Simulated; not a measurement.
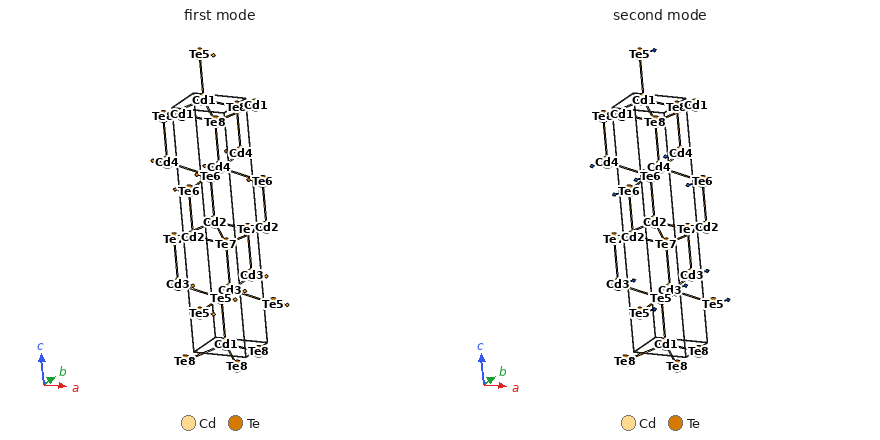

The system is CdTe (P6_3mc, No. 186; 8 atoms in the cell); the picture shows the reference structure; its two panels give the patterns of the first and the second mode as arrows. 
- The energy is mapped over two normal modes frozen in (zone-centre modes of the 8-atom cell of this scan, which folds in the wave vector (0, 0, 1/2) of the primitive cell).
- First axis: amplitude of mode 4 (24 cm⁻¹), largest displacement. Second axis: amplitude of mode 6 (24 cm⁻¹), largest displacement.
- Nothing is relaxed (the cell and all other modes fixed).
- Grid: 9 × 9 points; 25 points were computed and 56 follow by symmetry.
- Points are written as (first, second).
- All energies are given in eV per cell relative to the lowest grid point.
- The calculation used DFT LDA, scalar-relativistic, plane waves, PAW. Settings: cutoff 420 eV, k-mesh 9×9×2 in the order of the run's cell vectors, gaussian smearing 0.05 eV, no spin polarisation.

Its coordinates:

```yaml
crystal:
  lattice:
    - [4.52489, 0.00000, 0.00000]
    - [-2.26245, 3.91867, 0.00000]
    - [0.00000, 0.00000, 14.85714]
  atoms:
    - { symbol: Cd, position: [0.33333, 0.66667, 0.00021] }
    - { symbol: Cd, position: [0.33333, 0.66667, 0.50021] }
    - { symbol: Cd, position: [0.66667, 0.33333, 0.25021] }
    - { symbol: Cd, position: [0.66667, 0.33333, 0.75021] }
    - { symbol: Te, position: [0.33333, 0.66667, 0.18729] }
    - { symbol: Te, position: [0.33333, 0.66667, 0.68729] }
    - { symbol: Te, position: [0.66667, 0.33333, 0.43729] }
    - { symbol: Te, position: [0.66667, 0.33333, 0.93729] }
```

Range: amplitude of mode 4 (24 cm⁻¹), largest displacement from −0.700 to 0.700 Å; amplitude of mode 6 (24 cm⁻¹), largest displacement from −0.700 to 0.700 Å.

Predict the map.

The lowest grid point is at (0.000 Å, 0.000 Å). It is the only kind of minimum in the scanned range. The highest grid point, (−0.700 Å, −0.700 Å), lies 0.568 eV above the lowest. The gap on the k-mesh is 0.7 eV at the lowest point and runs from 0.5 to 0.7 eV over the map.

| second ↓, first → | −0.700 | −0.525 | −0.350 | −0.175 | 0.000 | 0.175 | 0.350 | 0.525 | 0.700 |
| --- | --- | --- | --- | --- | --- | --- | --- | --- | --- |
| 0.700 | 0.568 | 0.437 | 0.344 | 0.289 | 0.271 | 0.289 | 0.344 | 0.437 | 0.568 |
| 0.525 | 0.437 | 0.307 | 0.217 | 0.164 | 0.147 | 0.164 | 0.217 | 0.307 | 0.437 |
| 0.350 | 0.344 | 0.217 | 0.130 | 0.080 | 0.063 | 0.080 | 0.130 | 0.217 | 0.344 |
| 0.175 | 0.289 | 0.164 | 0.080 | 0.031 | 0.015 | 0.031 | 0.080 | 0.164 | 0.289 |
| 0.000 | 0.271 | 0.147 | 0.063 | 0.015 | 0.000 | 0.015 | 0.063 | 0.147 | 0.271 |
| −0.175 | 0.289 | 0.164 | 0.080 | 0.031 | 0.015 | 0.031 | 0.080 | 0.164 | 0.289 |
| −0.350 | 0.344 | 0.217 | 0.130 | 0.080 | 0.063 | 0.080 | 0.130 | 0.217 | 0.344 |
| −0.525 | 0.437 | 0.307 | 0.217 | 0.164 | 0.147 | 0.164 | 0.217 | 0.307 | 0.437 |
| −0.700 | 0.568 | 0.437 | 0.344 | 0.289 | 0.271 | 0.289 | 0.344 | 0.437 | 0.568 |

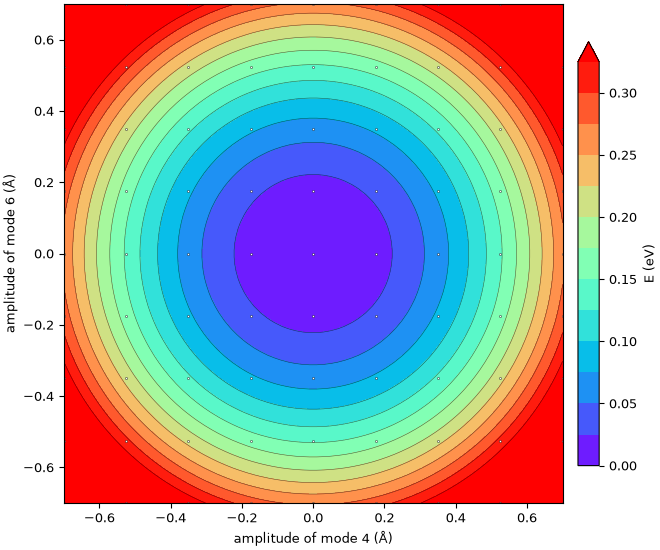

Drawn: filled contours, dots at the grid points, one colour for all values above the top of the scale. Between grid points the surface is interpolated.

Each point was launched as `dft run input.yaml --threads 4 --pin off --max-ram 8192MiB --backend cpu --events-out ev --progress --plain --runs-dir out`. The whole map (25 points run) took 16 min on 4 threads of Intel(R) Xeon(R) Platinum 8259CL CPU @ 2.50GHz (Skylake/Cascade Lake), on a shared host.

PAW datasets: the set soft_1.
